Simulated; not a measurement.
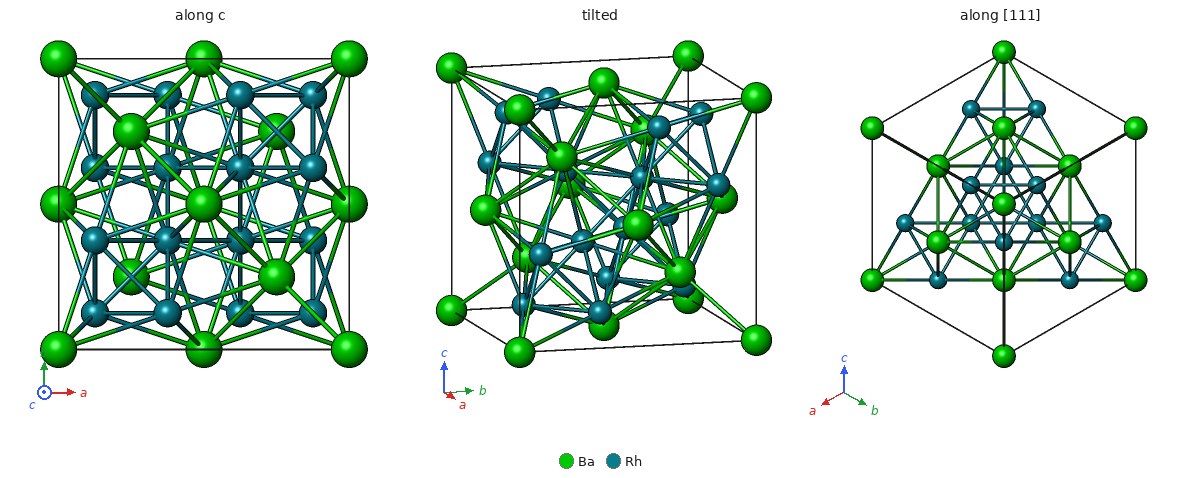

Crystal structure, ball-and-stick style, seen along the c axis, slightly off an axis and along [111]. The frame is the conventional unit cell; atoms at its boundary are shown with their periodic copies.

Bond cut-offs: Ba–Ba up to 3.76 Å, Ba–Rh up to 3.68 Å, Rh–Rh up to 3.13 Å (cut-off distances).

### What ratio of elements does the structure have?

BaRh2. The cell holds 8 Ba, 16 Rh, counting shared atoms by their share.

### What kind of lattice is this?

Face-centred cubic.

### Which prototype does it follow?

Cubic Laves phase (C15, MgCu₂ type).

### What surrounds each Rh atom?

Six Ba and six Rh.

### In how many dimensions do the bonds extend?

The bonds build a three-dimensional framework.

Origin of the cell: a structure listed in the Materials Project. Earlier steps of the study, as a rule a relaxation of our own, may have changed the cell and positions, so they can lie some per cent off the listed ones. A calculation with the program used it as input.

A run of the PBE single point behind this (6 atoms in its input) took 14 s of wall time on one thread of Arm Neoverse V2, with a peak memory of 0.44 GiB. The host was shared, so the time is rough. The program was a development build.
